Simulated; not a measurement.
Consider VPt$_{2}$.

Input file:

```
crystal:
  lattice:
    - [-1.365, 1.9, 4.1615]
    - [1.365, -1.9, 4.1615]
    - [1.365, 1.9, -4.1615]
  atoms:
    - { symbol: V, position: [0.0, 0.0, 0.0] }
    - { symbol: Pt, position: [0.341, 0.341, 0.0] }
    - { symbol: Pt, position: [0.659, 0.659, 0.0] }
basis:
  ecutwfc: 420
kpoints:
  mp_grid: { grid: [18, 18, 18] }
hamiltonian:
  xc: pbesol
scf:
  occupations: { method: gaussian, width: 0.1 }
output:
  forces: true
  stress: true
  eigenvalues: true
  write_density: true
  write_potential: true
  elf: true
  volumetric_format: npy
relax:
  adjacent_minimum: "off"
  f_tol: 0.005
  max_steps: 80
  cell: { stress_tol: 0.05 }
```

Run with:

```sh
dft run input.yaml --threads 1 --pin off --max-ram 2560MiB --backend cpu --events-out ev --progress --plain --runs-dir out
```

Below, planes, directions and counts refer to the conventional cell (a = 2.71 Å, b = 3.78 Å, c = 8.30 Å, α = 90.00°, β = 90.00°, γ = 90.00°).

The fields are those of the run's last geometry, not of the input's.

Space group Immm; computed without spin polarisation.

All numbers below come from DFT PBEsol, scalar-relativistic, plane waves, PAW.

> What will maps of the valence pseudo-density and electron localisation function show?

Pt–Pt (2.67 Å): ρ is about 0.46 e/Å³ halfway; the ELF is about 0.30 at the midpoint: no shared electron pair shows on this line.
V–Pt (2.68 Å): the density is about 0.38 e/Å³ at the midpoint, with its minimum of 0.34 e/Å³ about 1.2 Å from V; the ELF is about 0.40 at the midpoint.
Pt–Pt (2.76 Å): the density is about 0.38 e/Å³ at the midpoint; the ELF is about 0.25 at the midpoint; no shared electron pair shows on this line.
V–Pt (2.82 Å): ρ at the midpoint is about 0.31 e/Å³; the ELF is about 0.35 at the midpoint.

> Does the calculation give a band gap?

It has no gap at the Fermi level in this calculation.

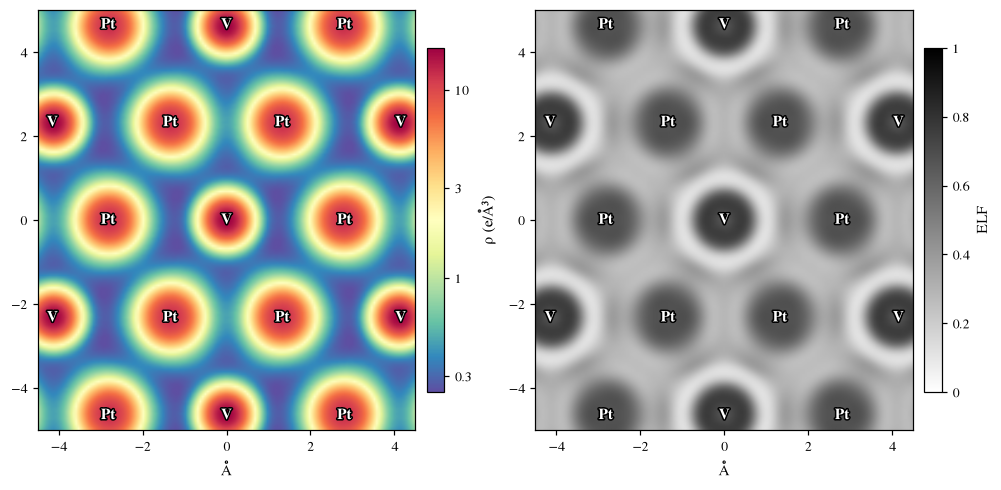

Computed valence pseudo-density and electron localisation function on the (11̄0) plane of the conventional cell, in this order. 

Core electrons are frozen (PAW), and the valence fields are smoothed inside the atomic spheres.

A run of the PBEsol cell relaxation behind this (3 atoms in its input) took 7.4 min (wall time) on one thread of Arm Neoverse V1, with a peak memory of 1.1 GiB. The host was shared, and the program was a development build.
